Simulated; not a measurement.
# Single-point calculation, with input and output: GaGe47 (part 3 of 3)

The same run, continued: GaGe47 (defect cell, 48 atoms in the cell); DFT PBE, scalar-relativistic, plane waves, PAW, spin-polarised; cutoff 420 eV, 2×2×2 k-mesh, Gaussian smearing of 0.05 eV, collinear spins. The structure derives from an entry of the Crystallography Open Database.

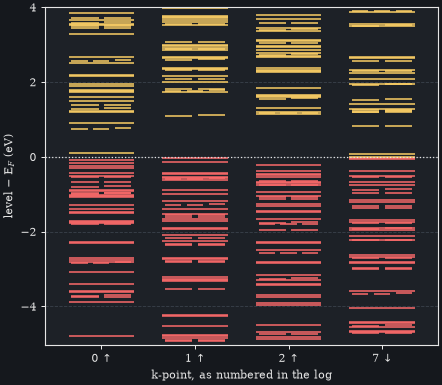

**Figure 1.** Kohn–Sham levels near the Fermi level (dotted) at the few k-points that the log prints; levels within 0.02 eV of each other stand side by side. The system is metallic on the full mesh.

Time and hardware: the run behind this (48 atoms in its input) took 5 min of wall time on 8 threads of Arm Neoverse V1, with a peak memory of 14 GiB. The host was shared with other jobs. The program was a development build.
